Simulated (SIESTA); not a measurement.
# AlP: 7 runs along one coordinate

System: AlP (P6₃mc, 4 atoms in the cell).
Method: Kohn-Sham DFT of a periodic cell, LDA, PseudoDojo 0.4 standard, converted to PSML, no spin polarisation (SIESTA 5.4.2).

The 7 runs differ only in the geometry, by an even scaling of the cell at fixed fractional positions. The structure derives from a Materials Project entry.

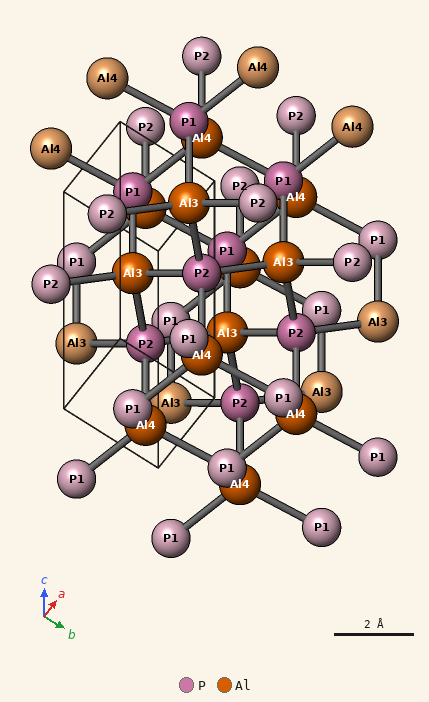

Figure 1. The structure of run 4 (ball-and-stick view of the cell of the calculation, repeated 2 × 2 × 1, seen at an oblique angle; neighbours outside the cell are drawn fainter; atoms are numbered from 1 in the order of the input). An atom can appear more than once, as a periodic image.

## Input of run 4
```
SystemName                      AlP
SystemLabel                     AlP
NumberOfSpecies                 2
NumberOfAtoms                   4
%block ChemicalSpeciesLabel
  1  15 P
  2  13 Al
%endblock ChemicalSpeciesLabel

LatticeConstant                 1.0 Ang
%block LatticeVectors
     3.8634827889     0.0000000000     0.0000000000
    -1.9317413945     3.3458742423     0.0000000000
     0.0000000000     0.0000000000     6.3414431500
%endblock LatticeVectors
AtomicCoordinatesFormat         Fractional
%block AtomicCoordinatesAndAtomicSpecies
     0.6666666667     0.3333333333     0.8749310000  1  P
     0.3333333333     0.6666666667     0.3749310000  1  P
     0.6666666667     0.3333333333     0.5000690000  2  Al
     0.3333333333     0.6666666667     0.0000690000  2  Al
%endblock AtomicCoordinatesAndAtomicSpecies

%block kgrid.MonkhorstPack
    8   0   0  0.0
    0   8   0  0.0
    0   0   4  0.0
%endblock kgrid.MonkhorstPack
XC.Functional                   LDA
XC.Authors                      PW92
PAO.BasisSize                   DZP
PAO.EnergyShift                 0.003 Ry
Mesh.Cutoff                     500 Ry
OccupationFunction              FD
ElectronicTemperature           0.05 eV
MaxSCFIterations                120
SCF.MustConverge                false
SCF.Mixer.Method                Pulay
SCF.Mixer.Weight                0.25
SCF.Mixer.History               8
SCF.DM.Tolerance                5.0e-05
SCF.H.Tolerance                 1.0e-03 eV
WriteForces                     true
Charge.Mulliken                 end
```

Command:
```bash
siesta < AlP.fdf > AlP.out 2>&1
```

Run 3 differs from it as follows:
```diff
-     3.8634827889     0.0000000000     0.0000000000
-    -1.9317413945     3.3458742423     0.0000000000
-     0.0000000000     0.0000000000     6.3414431500
+     3.8375525929     0.0000000000     0.0000000000
+    -1.9187762965     3.3234180339     0.0000000000
+     0.0000000000     0.0000000000     6.2988818465
```

## Results, with one run withheld

| run | volume per atom (Å³) | free energy per atom, from the lowest run given (meV) | pressure (GPa) | gap on the mesh (eV) |
| --- | --- | --- | --- | --- |
| 1 | 19.264 | 12.40 | 4.69 | 1.76 |
| 2 | 19.674 | 3.21 | 2.55 | 1.78 |
| 3 | 20.084 | ? | ? | ? |
| 4 | 20.494 | 0.00 | −1.15 | 1.81 |
| 5 | 20.903 | 5.03 | −2.74 | 1.83 |
| 6 | 21.313 | 13.93 | −4.18 | 1.84 |
| 7 | 21.723 | 26.32 | −5.47 | 1.85 |

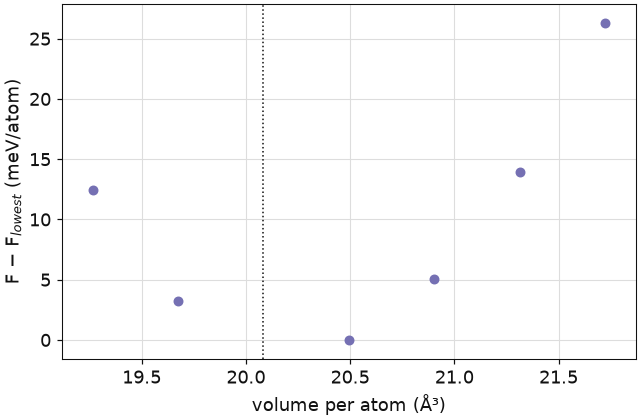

Figure 2. Free energy per atom of the runs given; the dotted line marks run 3.

Estimate the energy of run 3 from the others.

A cubic polynomial in V^(−2/3) (the Birch–Murnaghan form), fitted to the 6 runs given, misses them by at most 0.01 meV per atom. With x = V^(−2/3) − 0.13337 Å⁻², it reads F = 0.29284 − 1891.6 x + 6.8901e+05 x² − 69848 x³ (meV per atom). At run 3 it gives −0.76 meV per atom, and the run itself gives −0.76. The slope of the fit gives a pressure −dF/dV of 0.59 GPa there, and the run prints 0.60 GPa. The fit has its minimum at 20.218 Å³ per atom, where V d²F/dV² gives 88.1 GPa. Cell shape and fractional positions are held, so this is the stiffness under even scaling; the relaxed bulk modulus wasn't computed. The gap on the mesh goes, without turning, from 1.76 eV in run 1 to 1.85 eV in run 7; run 3 has 1.80 eV. These are gaps of this functional on this mesh, which can miss the band edges; they aren't the measured gap.

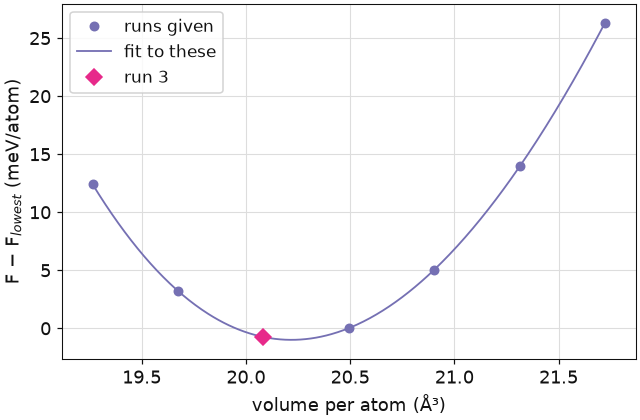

Figure 3. The fit and the withheld run.

## Some lines of the output (run 3)
```
[...]
outcell: Cell volume (Ang**3)        :     80.3346
stepf: Fermi-Dirac step function
siesta: Etot    =      -508.573517
siesta: FreeEng =      -508.573517
        iscf     Eharris(eV)        E_KS(eV)     FreeEng(eV)     dDmax    Ef(eV) dHmax(eV)
siesta: E_KS(eV) =             -509.0191
siesta: E_KS - E_eggbox =      -509.0191
siesta: Etot    =      -509.019115
siesta: FreeEng =      -509.019115
siesta:         Fermi =      -5.336744
siesta: Cell volume =         80.334626 Ang**3
    Orbital volume contribution        =           5.230416 eV
```

Notes: Points of doubt noted for this run: mulliken charges of long orbitals. With a small basis of atomic orbitals these values can differ much from converged plane-wave results.

Timing: 7 timed runs behind this (LDA single point; inputs of 4 atoms) took 61 to 75 s of wall time each (median 67 s), on one thread of Arm Neoverse V1. The hosts were shared with other jobs, which can slow a run.
